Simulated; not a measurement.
**Li₂MnO₂: a changed input and its effect**

System: Li₂MnO₂ (P-3m1, 5 atoms in the cell).
Method of the first run: DFT r2SCAN+U, scalar-relativistic, plane waves, PAW, Ueff = 2 eV on Mn atom 3 d, spin-polarised.

The structure derives from an entry of the Crystallography Open Database. Text and figures count atoms from 1; the logs count them from 0 in places.

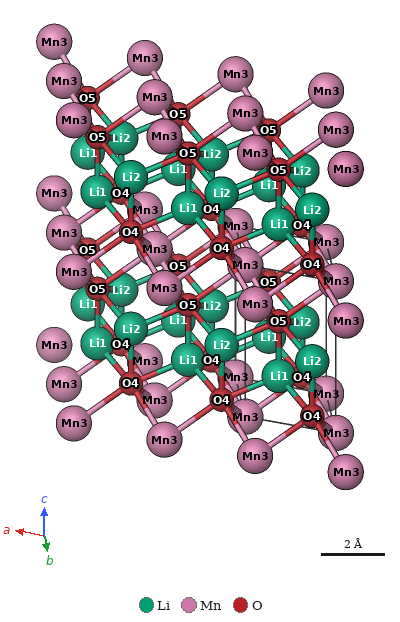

Fig. 1: The input geometry (ball-and-stick view of the cell of the calculation, repeated 3 × 2 × 2, seen at an oblique angle; atoms are numbered from 1 in the order of the input). Near neighbours in the crystal (not all of them lie inside the picture): Li has 4 O at 1.91 to 1.99 Å; Mn has 6 O at 2.27 Å; O has 4 Li at 1.91 to 1.99 Å and 3 Mn at 2.27 Å.

## Input file, the first run
```yaml
crystal:
  lattice:
    - [3.19500009, 0.0, 0.0]
    - [-1.59750004, 2.76695124, 0.0]
    - [0.0, 0.0, 5.30300098]
  atoms:
    - { symbol: Li, position: [0.6666666667, 0.3333333333, 0.391] }
    - { symbol: Li, position: [0.3333333333, 0.6666666667, 0.609] }
    - { symbol: Mn, position: [0.0, 0.0, 0.0], spin: 5.0 }
    - { symbol: O, position: [0.3333333333, 0.6666666667, 0.249] }
    - { symbol: O, position: [0.6666666667, 0.3333333333, 0.751] }
basis:
  ecutwfc: 500
  ecutrho_ratio: 4
kpoints:
  mp_grid: { grid: [7, 7, 4] }
hamiltonian:
  xc: r2scan
  hubbard:
    sites:
      - { site: 2, l: d, u_eff: 2.0, starting_ns: [{ spin: up, occupation_matrix: s2up }, { spin: down, occupation_matrix: s2down }] }
    occupation_matrices:
      s2up:
        matrix:
          - [0.97, 0.0, 0.0, 0.0, 0.0]
          - [0.0, 0.97, 0.0, 0.0, 0.0]
          - [0.0, 0.0, 0.97, 0.0, 0.0]
          - [0.0, 0.0, 0.0, 0.97, 0.0]
          - [0.0, 0.0, 0.0, 0.0, 0.97]
      s2down:
        matrix:
          - [0.02, 0.0, 0.0, 0.0, 0.0]
          - [0.0, 0.02, 0.0, 0.0, 0.0]
          - [0.0, 0.0, 0.02, 0.0, 0.0]
          - [0.0, 0.0, 0.0, 0.02, 0.0]
          - [0.0, 0.0, 0.0, 0.0, 0.02]
    ns_hold: { iters: 12 }
scf:
  occupations: { method: gaussian, width: 0.05 }
  lower_state_search: "off"
  max_iter: 150
output:
  forces: true
  stress: true
  eigenvalues: true
  populations: true
  hubbard: { sites: [{ site: 2, l: d }] }
magnetization:
  spin_polarized: true
```

Launched with:
```bash
dft run input.yaml --threads 4 --pin off --max-ram 6144MiB --backend cpu --events-out ev --progress --plain --runs-dir out
```

Hardware: 4 threads of Arm Neoverse V1, 24 GiB of memory available, shared host.

## Output, shortened to warnings, some set-up lines, iterations and results (the first run)
```
Basis set: ecut = 500 eV, 1189 PW (Γ), exchange–correlation on 96×96×160 points (64 copies of the dense FFT grid, shifted against one another)
Symmetry: 12 space group operations
k-points: 28 of 196
Initial density: superposition of atomic densities (chi_scale 0.1, normalization cell, long waves kept (reshape's long-wave potential 0.19 eV rms))
[...]
SCF iter   1: F=—  HF=-5456.047158 eV  |F-HF|=—  |Δ(HF+E_count)|=         —  Δρ=9.21e-2 (↑8.42e-2 ↓9.21e-2)  dr2=1.07e1  dr2_τ=5.90e-2  dr2_m=1.14e-1  M=5.000 μB ∫|m|=5.000 …
SCF iter   2: F=—  HF=-5455.451008 eV  |F-HF|=—  |Δ(HF+E_count)|=   5.96e-1  Δρ=5.25e-2 (↑5.25e-2 ↓2.03e-2)  dr2=1.68e0  dr2_τ=4.14e-2  dr2_m=2.11e-1  M=5.000 μB ∫|m|=5.001 …
SCF iter   3: F=—  HF=-5455.189376 eV  |F-HF|=—  |Δ(HF+E_count)|=   2.62e-1  Δρ=1.64e-2 (↑1.64e-2 ↓1.45e-2)  dr2=4.22e-1  dr2_τ=7.52e-3  dr2_m=6.97e-3  M=5.000 μB ∫|m|=5.003 …
SCF iter   4: F=—  HF=-5455.349236 eV  |F-HF|=—  |Δ(HF+E_count)|=   1.60e-1  Δρ=9.57e-3 (↑9.57e-3 ↓5.90e-3)  dr2=6.47e-2  dr2_τ=1.24e-3  dr2_m=4.99e-3  M=5.000 μB ∫|m|=5.004 …
SCF iter   5: F=—  HF=-5455.435015 eV  |F-HF|=—  |Δ(HF+E_count)|=   8.58e-2  Δρ=3.52e-3 (↑3.52e-3 ↓2.03e-3)  dr2=6.45e-3  dr2_τ=2.80e-4  dr2_m=5.55e-4  M=5.000 μB ∫|m|=5.004 …
[... 11 lines ...]
SCF iter  17: F=-5455.450255 eV  HF=-5455.450256 eV  |F-HF|=9.91e-7  |Δ(HF+E_count)|=   9.42e-7  Δρ=6.99e-5 (↑6.80e-5 ↓6.99e-5)  dr2=1.05e-5  dr2_τ=6.92e-8  dr2_m=4.34e-7  …
SCF iter  18: F=-5455.450258 eV  HF=-5455.450257 eV  |F-HF|=1.04e-6  |Δ(HF+E_count)|=   9.84e-7  Δρ=4.81e-5 (↑3.93e-5 ↓4.81e-5)  dr2=3.52e-6  dr2_τ=6.50e-8  dr2_m=4.96e-8  …
SCF iter  19: F=-5455.450259 eV  HF=-5455.450259 eV  |F-HF|=6.09e-8  |Δ(HF+E_count)|=   2.18e-6  Δρ=1.66e-5 (↑1.66e-5 ↓1.61e-5)  dr2=4.11e-7  dr2_τ=1.14e-8  dr2_m=1.67e-8  …
SCF iter  20: F=-5455.450259 eV  HF=-5455.450259 eV  |F-HF|=5.78e-8  |Δ(HF+E_count)|=   1.23e-7  Δρ=9.58e-6 (↑9.58e-6 ↓9.25e-6)  dr2=7.22e-8  dr2_τ=2.85e-9  dr2_m=1.64e-10  …
SCF 1 converged in 20 iterations: F = -5455.450259 eV  dr2 = 7.22e-8
this state was not tested for a lower state beside it, because the mixer in use, unlike msr1, does not test its closes by its own steps (another_mixer; see scf.mixing.algorithm and scf.lower_state_search)
SCF converged after 20 iterations
Magnetization: 5.0000 μB (19.0000 up, 14.0000 down)
Absolute magnetization: 5.0040 μB (∫|ρ↑−ρ↓|, with the PAW one-centre terms)
Spin contamination: 0.0054 ħ² per cell (⟨S²⟩ above its minimum at these occupations)
Per-site moments (μB) at R_I (Å): [(0.003303613896093646, 0.7874956455300002), (0.0033036138960939082, 0.7874956455300001), (4.330831198195432, 0.9357711480875769), (0.09815801798064983, 0.7874956455300001), (0.09815801798064966, 0.7874956455300002)]
Free energy (F): -5455.450259 eV
Harris-Foulkes:  -5455.450259 eV  (|F-HF|=5.78e-8)
Internal energy: -5455.450259 eV  (E = F + TS)
E sigma→0 (E₀):  -5455.450259 eV
Fermi energy:    8.939486 eV
--- Per-component energies (eV) ---
  E_band       = -504.933997
  E_kinetic    = 698.367622
  E_local      = -3281.818720  (includes V_loc(G=0)·N_el)
  E_nonlocal   = 286.803232
  E_hartree    = 1303.559449
  E_xc         = -276.742846
  E_vxc        = -401.722586  (∫ρ·V_xc dr)
  E_hubbard    = 0.263262  (on-site DFT+U / exact-exchange correction)
  E_vhub       = -4.732995  (the Hubbard potential's part of the band-sum identity)
  E_paw        = -1683.820970  (= ΣΔE_a)
  E_vpaw       = -435.569040  (= ΣTr[D̂ρ^β])
  E_aug_tail   = 0.001782  (compensation charges beyond the density's cutoff)
  E_vtau       = 26.608739  (kinetic-family band-sum trace: ∫τ·v_τ [+ j·A + Jᵃ·Aᵃ] dr)
  E_ewald      = -2501.716144
  E_core_change = -0.346925  (= ΣΔE_core)
  E_smearing   = -0.000000  (= −TS)
  E_closure    = 0.000000  (closes the sum)
  Σ components = -5455.450259   (vs F -5455.450259, Δ=0.00e0)
--- Specified on-site occupations, and those of the state reported ---
  electrons in the specified blocks: 4.9500 specified, 5.2597 found
  site 2 (l=d) ↓: largest change of an orbital's occupation 0.0695; electrons 0.1000 specified, 0.2709 found; spectral distance 0.1000
  site 2 (l=d) ↑: largest change of an orbital's occupation 0.0293; electrons 4.8500 specified, 4.9888 found; spectral distance 0.0622
--- Forces (eV/Å), atoms counted from 1 ---
  atom   1  Li     0.00000000     0.00000000    -0.86747610
  atom   2  Li    -0.00000000    -0.00000000     0.86747610
  atom   3  Mn    -0.00000000    -0.00000000     0.00000000
  atom   4  O      0.00000000    -0.00000000     0.05479093
  atom   5  O     -0.00000000     0.00000000    -0.05479093
  max |Σ_I F_I| component: 9.25e-18 eV/Å
--- Stress (GPa, compression-positive) ---
       -1.759363       0.000000       0.000000
        0.000000      -1.759363       0.000000
[...]
```

For the second run the input was changed thus:
```diff
-    - { symbol: Mn, position: [0.0, 0.0, 0.0], spin: 5.0 }
+    - { symbol: Mn, position: [0.0, 0.0, 0.0], spin: 1.0 }
-          - [0.97, 0.0, 0.0, 0.0, 0.0]
-          - [0.0, 0.97, 0.0, 0.0, 0.0]
+          - [0.02, 0.0, 0.0, 0.0, 0.0]
+          - [0.0, 0.02, 0.0, 0.0, 0.0]
-          - [0.0, 0.0, 0.02, 0.0, 0.0]
-          - [0.0, 0.0, 0.0, 0.02, 0.0]
+          - [0.0, 0.0, 0.97, 0.0, 0.0]
+          - [0.0, 0.0, 0.0, 0.97, 0.0]
```

Predict how the results change.

With the same functional and potentials, the second run lies 453.8 meV per atom higher. The gap on the mesh goes from 2.83 to 0.52 eV. The net moment of the cell goes from 5.00 to 3.00 μB. The pressure goes from −2.36 to −9.29 GPa. The largest force goes from 0.867 to 1.069 eV/Å. The SCF takes 37 iterations against 20. The irreducible k-points go from 28 to 60. On the same kind of shared host the second run took about 3.1 times as long.

## Output, shortened to warnings, some set-up lines, iterations and results (the second run)
```
Warning: crystal.symmetry: narrowed to the stabiliser of the occupation matrices — unitary ops 12 → 4; lowered by the specified shell (site 2, l: d); largest admitted image defect 3.4e-9, smallest excluded 7.1e-1 — at a splitting's scale: the group the occupation matrices' own texture admits
WARN: hamiltonian.hubbard: on 2 of 2 specified blocks the occupation matrix of this SCF's result fails the test of the specified filling. At site 2 ↑ (sites count from 0 in the list of atoms of the cell that this SCF solves) the least filled combination of the orbitals specified full has occupation 0.705, and the fullest combination of the orbitals specified empty has occupation 0.999; the …
Basis set: ecut = 500 eV, 1189 PW (Γ), exchange–correlation on 96×96×160 points (64 copies of the dense FFT grid, shifted against one another)
Symmetry: 4 space group operations
k-points: 60 of 196
Initial density: superposition of atomic densities (chi_scale 0.1, normalization cell, long waves kept (reshape's long-wave potential 0.19 eV rms))
[...]
SCF iter   1: F=—  HF=-5454.775084 eV  |F-HF|=—  |Δ(HF+E_count)|=         —  Δρ=2.24e-1 (↑2.24e-1 ↓2.08e-1)  dr2=9.34e1  dr2_τ=3.22e-1  dr2_m=1.01e-1  M=1.082 μB ∫|m|=1.130 …
SCF iter   2: F=—  HF=-5449.756618 eV  |F-HF|=—  |Δ(HF+E_count)|=    5.02e0  Δρ=1.26e-1 (↑8.65e-2 ↓1.26e-1)  dr2=5.31e0  dr2_τ=4.28e-1  dr2_m=3.09e0  M=2.695 μB ∫|m|=2.696 μB …
SCF iter   3: F=—  HF=-5448.716219 eV  |F-HF|=—  |Δ(HF+E_count)|=    1.04e0  Δρ=4.89e-2 (↑3.97e-2 ↓4.89e-2)  dr2=1.68e0  dr2_τ=3.18e-2  dr2_m=1.79e-1  M=3.000 μB ∫|m|=3.006 …
SCF iter   4: F=—  HF=-5449.539215 eV  |F-HF|=—  |Δ(HF+E_count)|=   8.23e-1  Δρ=2.02e-2 (↑2.02e-2 ↓1.59e-2)  dr2=2.86e-1  dr2_τ=1.30e-2  dr2_m=2.08e-2  M=3.000 μB ∫|m|=3.015 …
SCF iter   5: F=—  HF=-5450.143596 eV  |F-HF|=—  |Δ(HF+E_count)|=   6.04e-1  Δρ=1.07e-2 (↑1.07e-2 ↓1.03e-2)  dr2=1.12e-1  dr2_τ=2.07e-3  dr2_m=7.98e-4  M=3.000 μB ∫|m|=3.021 …
[... 28 lines ...]
SCF iter  34: F=-5453.181245 eV  HF=-5453.181244 eV  |F-HF|=7.59e-7  |Δ(HF+E_count)|=   4.57e-6  Δρ=2.71e-5 (↑2.28e-5 ↓2.71e-5)  dr2=3.21e-7  dr2_τ=6.51e-9  dr2_m=2.41e-8  …
SCF iter  35: F=-5453.181245 eV  HF=-5453.181245 eV  |F-HF|=4.30e-7  |Δ(HF+E_count)|=   9.40e-7  Δρ=1.91e-5 (↑1.70e-5 ↓1.91e-5)  dr2=1.76e-7  dr2_τ=2.72e-9  dr2_m=1.79e-8  …
SCF iter  36: F=-5453.181246 eV  HF=-5453.181245 eV  |F-HF|=1.42e-7  |Δ(HF+E_count)|=   6.40e-7  Δρ=1.18e-5 (↑1.06e-5 ↓1.18e-5)  dr2=6.12e-8  dr2_τ=1.42e-9  dr2_m=7.36e-9  …
SCF iter  37: F=-5453.181246 eV  HF=-5453.181245 eV  |F-HF|=5.13e-8  |Δ(HF+E_count)|=   7.29e-8  Δρ=1.08e-5 (↑7.75e-6 ↓1.08e-5)  dr2=4.88e-8  dr2_τ=7.57e-10  dr2_m=7.56e-9  …
SCF 1 converged in 37 iterations: F = -5453.181246 eV  dr2 = 4.88e-8
this state was not tested for a lower state beside it, because the mixer in use, unlike msr1, does not test its closes by its own steps (another_mixer; see scf.mixing.algorithm and scf.lower_state_search)
SCF converged after 37 iterations
Magnetization: 3.0000 μB (18.0000 up, 15.0000 down)
Absolute magnetization: 3.0522 μB (∫|ρ↑−ρ↓|, with the PAW one-centre terms)
Spin contamination: 0.0217 ħ² per cell (⟨S²⟩ above its minimum at these occupations)
Per-site moments (μB) at R_I (Å): [(0.0009132517923907769, 0.7874956455300002), (0.0009132517923908778, 0.7874956455300001), (2.678092744386033, 0.9357711480875769), (0.01986831372781894, 0.7874956455300001), (0.019868313727818946, 0.7874956455300002)]
Free energy (F): -5453.181246 eV
Harris-Foulkes:  -5453.181245 eV  (|F-HF|=5.13e-8)
Internal energy: -5453.181246 eV  (E = F + TS)
E sigma→0 (E₀):  -5453.181246 eV
Fermi energy:    9.165521 eV
--- Per-component energies (eV) ---
  E_band       = -503.077365
  E_kinetic    = 699.089524
  E_local      = -3277.668994  (includes V_loc(G=0)·N_el)
  E_nonlocal   = 282.619443
  E_hartree    = 1301.082280
  E_xc         = -276.370152
  E_vxc        = -401.048522  (∫ρ·V_xc dr)
  E_hubbard    = 0.411536  (on-site DFT+U / exact-exchange correction)
  E_vhub       = -4.600101  (the Hubbard potential's part of the band-sum identity)
  E_paw        = -1680.283589  (= ΣΔE_a)
  E_vpaw       = -430.063683  (= ΣTr[D̂ρ^β])
  E_aug_tail   = 0.001776  (compensation charges beyond the density's cutoff)
  E_vtau       = 26.431165  (kinetic-family band-sum trace: ∫τ·v_τ [+ j·A + Jᵃ·Aᵃ] dr)
  E_ewald      = -2501.716144
  E_core_change = -0.346925  (= ΣΔE_core)
  E_smearing   = -0.000000  (= −TS)
  E_closure    = -0.000000  (closes the sum)
  Σ components = -5453.181246   (vs F -5453.181246, Δ=0.00e0)
--- Specified on-site occupations, and those of the state reported ---
  electrons in the specified blocks: 4.9500 specified, 5.4232 found
  site 2 (l=d) ↑: largest change of an orbital's occupation 0.9789; electrons 2.9500 specified, 4.1745 found; spectral distance 0.9901
  site 2 (l=d) ↓: largest change of an orbital's occupation 0.8722; electrons 2.0000 specified, 1.2488 found; spectral distance 0.8747
--- Forces (eV/Å), atoms counted from 1 ---
  atom   1  Li     0.00000000     0.05171035    -1.06789370
  atom   2  Li    -0.00000000    -0.05171035     1.06789370
  atom   3  Mn     0.00000000     0.00000000     0.00000000
  atom   4  O      0.00000000     0.47918078    -0.45845724
  atom   5  O     -0.00000000    -0.47918078     0.45845724
  max |Σ_I F_I| component: 0.00e0 eV/Å
--- Stress (GPa, compression-positive) ---
      -11.206126       0.000000       0.000000
        0.000000      -5.652581       5.487350
[...]
```

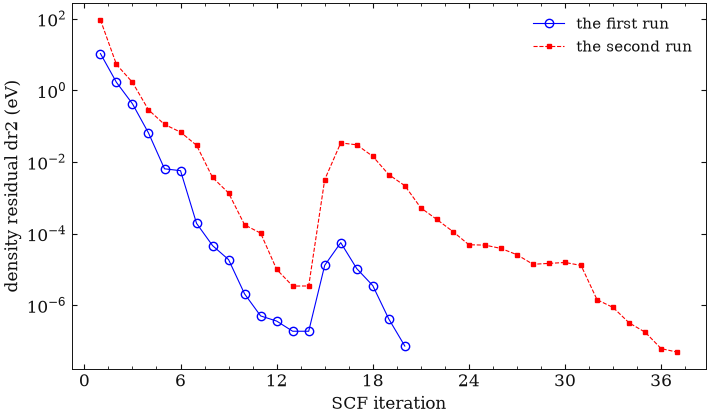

Fig. 2: Convergence of the two runs: density residual dr2 against the SCF iteration. The first run takes 20 iterations in all, and the second run takes 37.

## The two runs side by side

| quantity | the first run | the second run |
| --- | --- | --- |
| outcome | converged | converged |
| free energy per atom (eV) | −1091.0901 | −1090.6362 |
| gap on the mesh (eV) | 2.83 | 0.52 |
| net moment of the cell (μB) | 5.00 | 3.00 |
| absolute moment of the cell (μB) | 5.00 | 3.05 |
| pressure (GPa) | −2.36 | −9.29 |
| largest force (eV/Å) | 0.867 | 1.069 |
| SCF iterations | 20 | 37 |
| irreducible k-points | 28 | 60 |
| plane waves at Γ | 1189 | 1189 |
| wall time (shared host) | 7.2 s | 22 s |

For the first run: Warnings: no lower state was ruled out. For the second run: Warnings: the typed occupations were not kept; no lower state was ruled out; the occupation matrices lower the symmetry. The cell is under a tension of 9.3 GPa at this level, so it is not at its volume of zero pressure.
